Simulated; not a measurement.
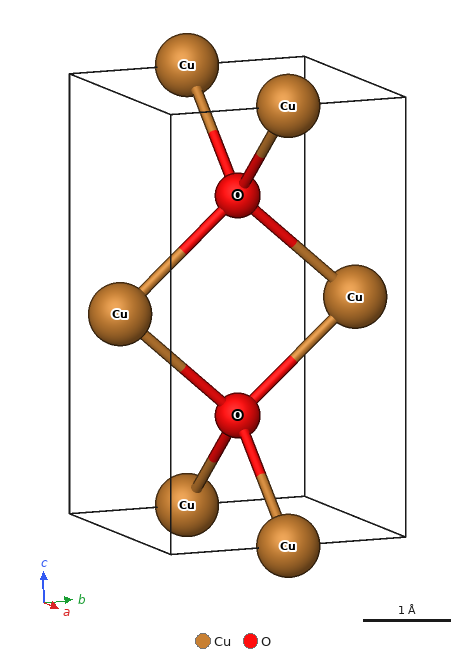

View slightly off an axis, drawn as a ball-and-stick model. The simulation cell is outlined; an atom on or near a face, edge or corner is repeated at each equivalent position.

```xyz
4
Lattice="2.0814 -2.0824 0.1630 2.0814 2.0824 0.1630 -0.4035 0.0000 5.1353" Properties=species:S:1:pos:R:3 pbc="T T T"
Cu    2.7186   -1.0412    5.3797
Cu    0.8389   -1.0412    2.6491
O     1.9805   -0.0003    1.4468
O     1.7788    0.0003    4.0144
```

Computational set-up: DFT PBE, scalar-relativistic, plane waves, PAW, a cutoff energy of 420 eV, 14×14×8 k-mesh, Gaussian smearing of 0.1 eV, no spin polarisation.

How charged are the atoms, by the Bader scheme?

Answer. Cu +0.97 e; O -0.97 e.

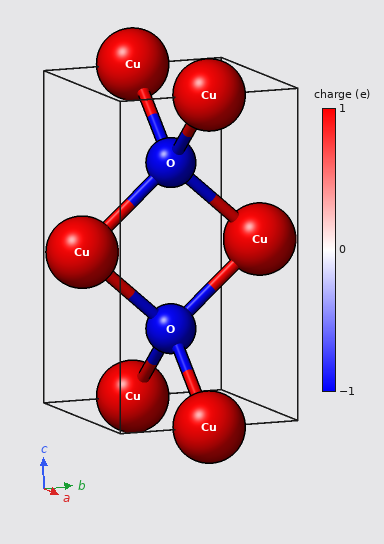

The atoms coloured by those charges.

The structure comes from a structure as deposited in the Crystallography Open Database. Earlier steps of the study may have refined or changed the cell and positions. It was run through an electronic-structure code as a DFT input.

Run time: a run of the PBE single point behind this (4 atoms in its input) took 82 s of wall time on one thread of Intel Xeon 6975P-C (Granite Rapids). Launch command: `dft run input.yaml --threads 1 --pin off --max-ram 2560MiB --backend cpu --events-out ev --progress --plain --runs-dir out`. The host was shared, and the program was a development build.
